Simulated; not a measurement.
Geometry relaxation, with input and output: Hf₃O₅ (charge +1) (part 4 of 4)

Hf₃O₅ (defect cell, 24 atoms in the cell, total charge +1); DFT PBEsol, scalar-relativistic, plane waves, PAW, spin-polarised; cutoff 420 eV, 2×2×2 k-mesh, Gaussian smearing of 0.01 eV, collinear spins. The structure derives from a Materials Project entry. It belongs to a series of runs on one base structure; here: Hf on a O site (f), charge +1, atoms relaxed at the host's cell.

Geometry of the input (Å; fractional positions):
```
-4.8301  -4.8301  0.0000
-4.8301  4.8301  0.0000
4.8301  0.0000  -6.4194
Hf 0.2440  0.2744  0.5139
Hf -0.0085  0.0198  -0.0027
Hf 0.7306  0.7497  0.5021
Hf 0.4791  0.4986  -0.0000
Hf 0.0407  0.6256  0.2503
Hf 0.8677  0.3872  0.7556
Hf 0.6680  0.1325  0.2509
Hf 0.3634  0.8822  0.7461
Hf 0.3511  0.8748  0.2498
O  0.8420  0.6833  0.7503
O  0.6183  0.4307  0.2511
O  0.3427  0.1840  0.7521
O  0.4098  0.7517  0.4804
O  0.1800  0.5225  0.0217
O  0.9550  0.2817  0.5185
O  0.6878  0.0141  -0.0164
O  0.0450  0.7328  0.5294
O  0.7663  0.4542  -0.0275
O  0.5447  0.2219  0.4826
O  0.3132  -0.0096  0.0193
O  0.1079  0.3248  0.2512
O  0.8804  0.0716  0.7376
O  0.6903  0.8168  0.2511
O  0.3934  0.5847  0.7644
```

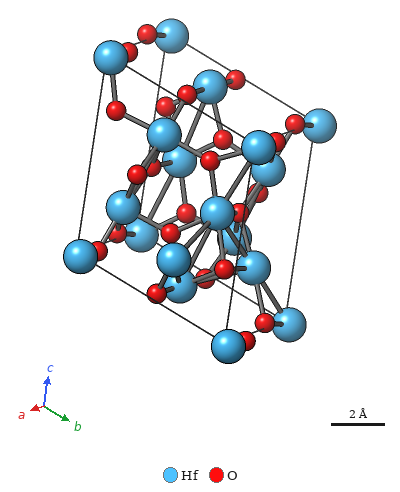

The geometry at step 9 of the log (ball-and-stick view of the cell of the calculation, seen slightly off an axis).

### Key numbers

| quantity | value |
| --- | --- |
| outcome | converged |
| electrons treated | 323 |
| free energy | −148848.2670 eV |
| Fermi energy | 16.997 eV |
| gap on the k-point mesh | 0.14 eV |
| net moment of the cell | 1.00 μB |
| integrated absolute moment | 1.13 μB |
| final volume | 299.53 Å³ |
| largest force (length of the vector) at the end | 0.013 eV/Å |
| hardware | 4 threads of AMD EPYC (Zen 3), 32 GiB of memory available, shared host |
| wall time | 2.8 min (CPU time 11 min) |
| peak memory | 1.9 GiB |

### Remarks

The cell is charged and computed with a neutralising background, so its energy and pressure depend on the cell and aren't those of a real crystal. The mesh needn't hold the band edges, so the true gap of this method can differ. Spin–orbit coupling is left out, which matters for Hf. The k-point mesh may be coarse for a cell of this size, so the results may not be converged.
